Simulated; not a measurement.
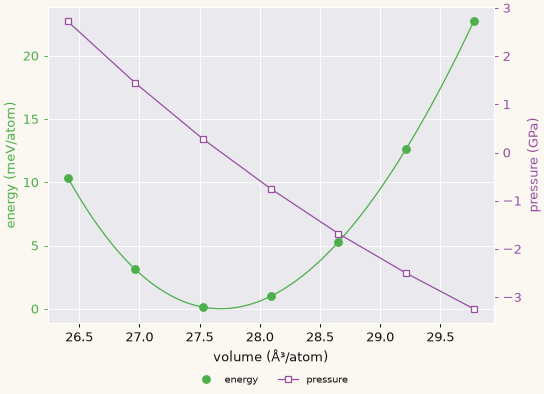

**Figure.** Energy and pressure against volume for GdIn, space group Pm-3m (No. 221).

A third-order Birch–Murnaghan fit gives V0 = 27.68 Å³/atom, B0 = 52.2 GPa and B′ = 4.5. The energy is 10.37 meV/atom at volume 26.41 Å³/atom and 22.71 meV/atom at 29.78 Å³/atom; the lowest computed point is at volume 27.53 Å³/atom (0.13 meV/atom). The pressure falls from 2.72 GPa at volume 26.41 Å³/atom to −3.24 GPa at 29.78 Å³/atom, and changes sign near 27.68 Å³/atom.

Calculation: plane-wave DFT, collinear spins; energies at scaled volumes of the given cell, shape and fractions fixed, counted from the fit's minimum, third-order Birch-Murnaghan fit. Level: PBE, collinear spin.

k mesh 7×7×7; occupations Fermi–Dirac; smearing width 0.05 eV; potentials built-in PAW; wave cutoff 420 eV; density cutoff 1680 eV.

Cell as given: a = 3.830 Å, b = 3.830 Å, c = 3.830 Å, α = 90.00°, β = 90.00°, γ = 90.00°; 2 atoms.

The PBE equation of state behind this (2 atoms in its input) took 33 s of wall time on 2 threads of Intel Xeon at 2.7 GHz. The host was shared with other jobs. The program was a development build.
